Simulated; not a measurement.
A series of calculations on Cu3Pd

### Vibrations

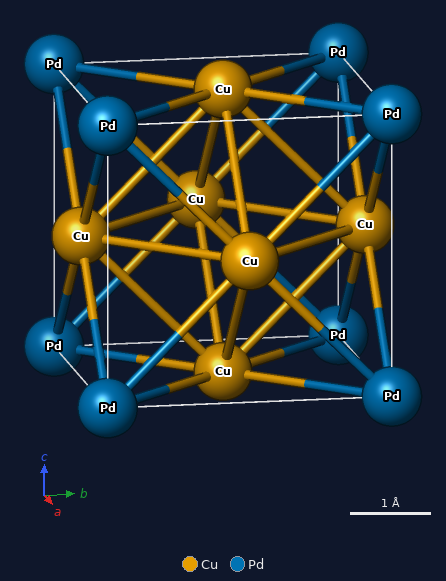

Lattice vibrations of a crystal of Cu3Pd at 1.02 times its rest volume, space group Pm-3m (No. 221), at the zone centre. The picture is a ball-and-stick view of the cell of the calculation, seen slightly off an axis.

All numbers below come from an electronic-structure code, DFT LDA, scalar-relativistic, plane waves, PAW.

Input file:
```yaml
crystal:
  lattice:
    - [3.6367037051, 0.0, 0.0]
    - [0.0, 3.6367037051, 0.0]
    - [0.0, 0.0, 3.6365820431]
  atoms:
    - { symbol: Cu, position: [0.0, 0.5, 0.5] }
    - { symbol: Cu, position: [0.5, 0.0, 0.5] }
    - { symbol: Cu, position: [0.5, 0.5, 0.0] }
    - { symbol: Pd, position: [0.0, 0.0, 0.0] }
basis:
  ecutwfc: 420
kpoints:
  mp_grid: { grid: [12, 12, 12] }
hamiltonian:
  xc: lda
scf:
  occupations: { method: fermi_dirac, width: 0.15 }
output:
  eigenvalues: true
phonons:
  method: dfpt
  eigenvectors: true
```

Run as
```bash
dft run input.yaml --threads 1 --pin off --max-ram 3072MiB --backend cpu --events-out ev --progress --plain --runs-dir out
```

The frequencies depend somewhat on the k-mesh and the smearing.

List the optical modes.

Answer. The calculation's cell holds 4 atoms, so there are 9 optical modes, in 3 levels. The optical modes span 2T₁u + T₂u. No level is unstable.

| level | symmetry | frequency (cm⁻¹) | activity |
| --- | --- | --- | --- |
| 1 | T₁u | 149 | infrared-active |
| 2 | T₂u | 181 | silent |
| 3 | T₁u | 248 | infrared-active |

The crystal is a metal, so free carriers screen the infrared response.

The modes drawn as arrows (one member of each degenerate set):

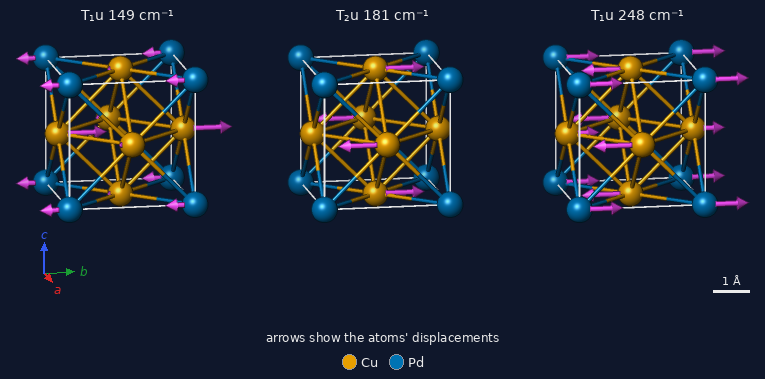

### One mode

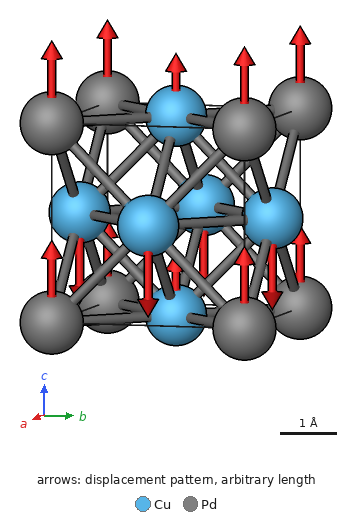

One vibrational mode of solid Cu3Pd at the zone centre. The red arrows give the relative displacements of the atoms. A ball-and-stick model of the cell of the calculation, seen slightly off an axis.

Level of theory: DFT LDA, scalar-relativistic, plane waves, PAW. (plane-wave cutoff 420 eV; k-point mesh 12 × 12 × 12; occupations fermi dirac; smearing width 0.15 eV; no spin polarisation)

The frequencies depend somewhat on the k-mesh and the smearing.

Q: Give the symmetry, activity and frequency of this mode.

A: This is the T₁u mode (triply degenerate; one member of the set is drawn) at 32.2 meV, the highest optical level, infrared-active by symmetry. All motion is along c; the kinetic energy is shared as Cu 66 %, Pd 34 %. The crystal is a metal, so free carriers screen the infrared response.

### Softest mode

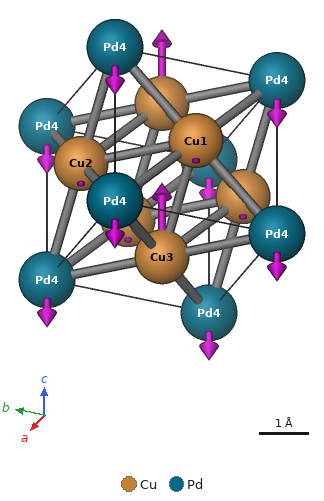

The lowest optical mode of a crystal of Cu₃Pd at 0.98 times its rest volume, space group Pm-3m (No. 221), at the zone centre. The purple arrows are the displacements of the atoms (eigenvector over the root of the mass), of arbitrary overall length and sign. A ball-and-stick model of the cell of the calculation, seen from a free direction.

Level of theory: DFT LDA, scalar-relativistic, plane waves, PAW.

Input
```yaml
crystal:
  lattice:
    - [3.5885297718, 0.0, 0.0]
    - [0.0, 3.5885297718, 0.0]
    - [0.0, 0.0, 3.5884097214]
  atoms:
    - { symbol: Cu, position: [0.0, 0.5, 0.5] }
    - { symbol: Cu, position: [0.5, 0.0, 0.5] }
    - { symbol: Cu, position: [0.5, 0.5, 0.0] }
    - { symbol: Pd, position: [0.0, 0.0, 0.0] }
basis:
  ecutwfc: 420
kpoints:
  mp_grid: { grid: [12, 12, 12] }
hamiltonian:
  xc: lda
scf:
  occupations: { method: fermi_dirac, width: 0.15 }
output:
  eigenvalues: true
phonons:
  method: dfpt
  eigenvectors: true
```

Command:
```bash
dft run input.yaml --threads 1 --pin off --max-ram 3072MiB --backend cpu --events-out ev --progress --plain --runs-dir out
```

The frequencies depend somewhat on the k-mesh and the smearing.

**Is this crystal at a minimum with respect to the drawn distortion?**

Yes: this softest mode has a real frequency, and so have all others here. That speaks for this wave vector alone: the rest of the zone wasn't checked in this run. This is the T₁u mode (triply degenerate; one member of the set is drawn) at 162 cm⁻¹, the lowest optical level, infrared-active by symmetry. All motion is along c; the kinetic energy is shared as Cu 70 %, Pd 30 %. The crystal is a metal, so free carriers screen the infrared response.

Timing: 3 timed runs behind this (LDA phonon) took 7.3 to 8.3 min of wall time each, on one thread of Intel Xeon Platinum 8375C (Ice Lake). The hosts were shared with other jobs. The program was a development build.
